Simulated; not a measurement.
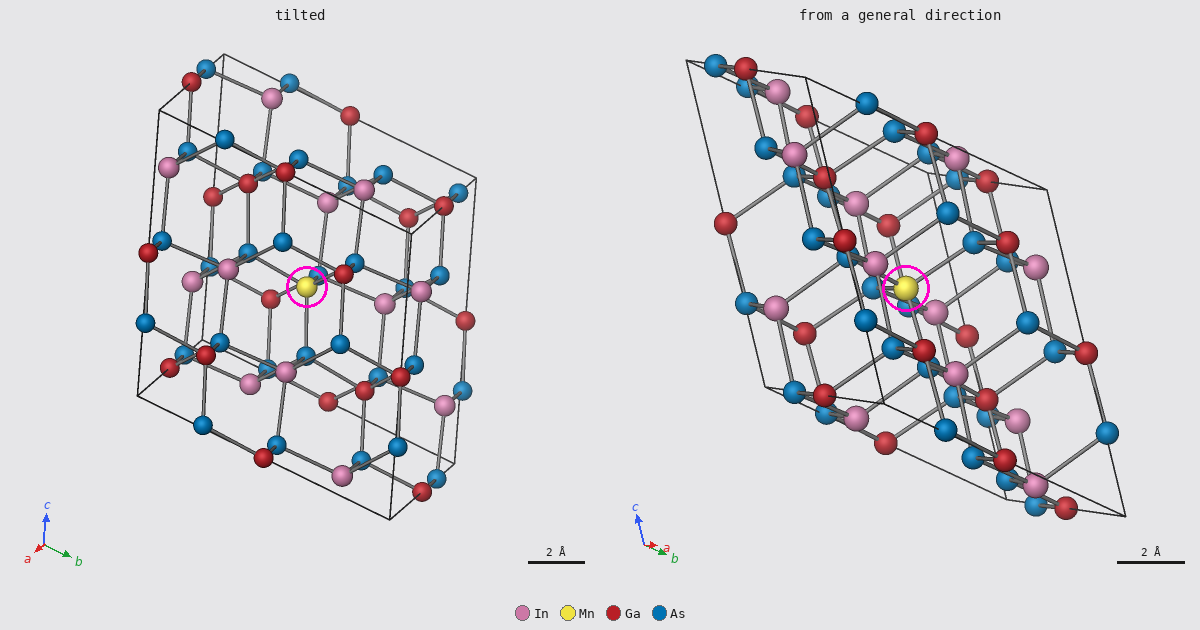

The crystal in a ball-and-stick representation, seen slightly off an axis and from a general direction. One supercell is framed, with atoms on its boundary repeated. The host is InGaAs2, in a cell of 32 sites, and the cell is neutral. A ring marks the defect's site.

### What imperfection does the supercell contain?

Manganese on a gallium site (a substitutional impurity). It is bonded to four As in a distorted tetrahedral arrangement at about 2.5 Å.

Computational set-up: DFT PBE, scalar-relativistic, plane waves, PAW, wavefunction cutoff 420 eV, k-grid 3×3×3, Gaussian smearing of 0.1 eV, collinear spins.

### Is the defect magnetic?

Yes, a net moment of 4.0 μB per cell in this solution.

The atoms were relaxed in the host's cell with DFT PBE, scalar-relativistic, plane waves, PAW.

Time and hardware: the PBE relaxation behind this (32 atoms in its input) took 7.9 min of wall time on 4 threads of Intel Xeon Platinum 8259CL (Skylake/Cascade Lake), with a peak memory of 5.5 GiB. The machine was shared with other jobs. The program was a development build.
